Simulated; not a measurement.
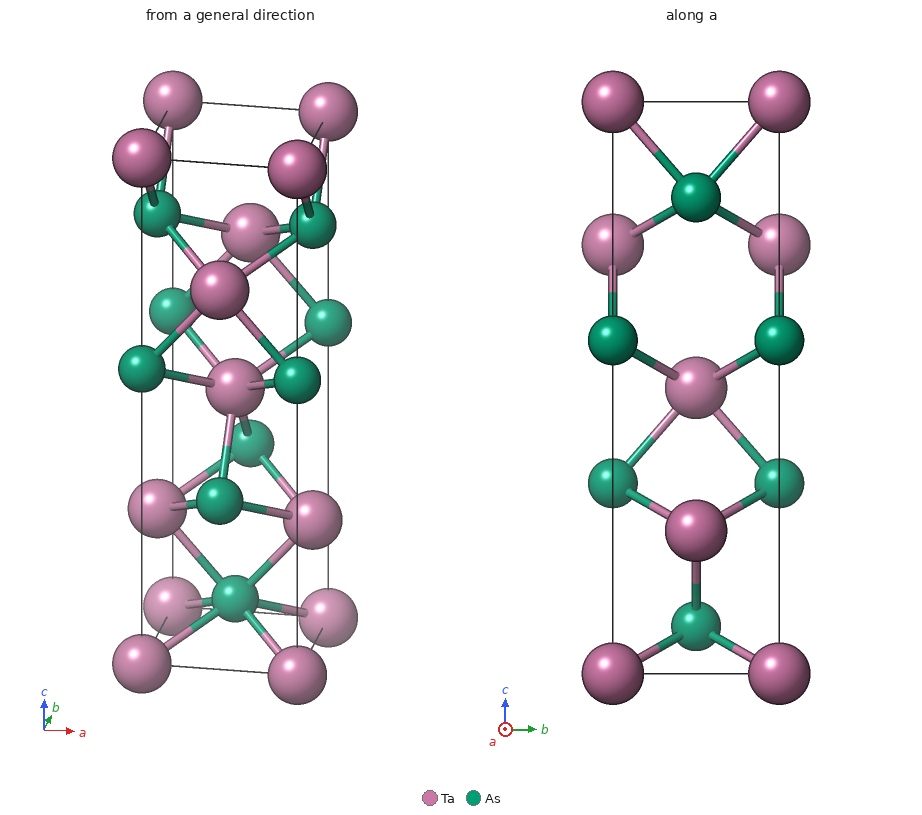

The crystal in a ball-and-stick representation, seen from a general direction and along the a axis. The conventional unit cell is outlined; an atom on or near a face, edge or corner is repeated at each equivalent position.

Contacts drawn as bonds: As–Ta up to 3.37 Å (cut-off distances).

Q: Count the atoms and give the formula.

A: TaAs. The cell holds 4 Ta, 4 As, counting shared atoms by their share.

Q: What lies around Ta?

A: Six As in a trigonal prismatic arrangement. Some metal-metal contacts may not be counted.

Q: Give the coordination environment of As.

A: Six Ta in a trigonal prismatic arrangement.

The structure was taken from a structure listed in the Materials Project. It was relaxed at fixed volume with DFT PBEsol, scalar-relativistic, plane waves, PAW.

At this level of theory the cell isn't at rest (stretched, at -15 GPa), so its distances can differ from those at equilibrium, the more so the softer the solid.

The PBEsol fixed-volume relaxation behind this (4 atoms in its input) took 2.5 min (wall time) on one thread of AMD EPYC 9R45 (Zen 5), with a peak memory of 1.2 GiB. The host was shared, so the time is rough. The program was a development build.
